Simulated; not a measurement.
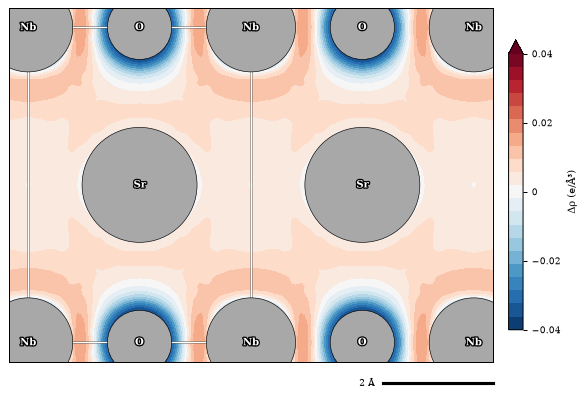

SrNbO$_{3}$. Difference of the valence pseudo-densities of two functionals at the same geometry, on the (011) plane of the calculation cell: one of LDA and r2SCAN less the other.

Space group Pm-3m; a cell that goes back to a database of computed crystals (as listed there, or changed since), not necessarily the ambient phase.

Both computed with an electronic-structure code (plane waves, PAW), on the same k-point mesh. Grey discs cover the atomic cores.

**Which was subtracted from which, and what does the map show?**

It is LDA less r2SCAN. Against r2SCAN, LDA gives more density around Nb (+0.011 e/Å³ on average at 1.1 Å from the nucleus), more density around Sr (+0.004 e/Å³ on average at 1.2 Å from the nucleus), less density around O (−0.023 e/Å³ on average at 0.7 Å from the nucleus), more density in the space between the atoms (+0.003 e/Å³ on average) and a change of +0.014 e/Å³ at the midpoint of Nb–O and +0.006 e/Å³ at the midpoint of Sr–O.

Wall-clock times with 5 atoms in the input: LDA band structure, 6.6 s; r2SCAN band structure, 8.4 s. They ran on 2 threads of Arm Neoverse V1. The times give a sense of scale, and aren't a controlled comparison. The hosts were shared, so the times are rough. The program was a development build.
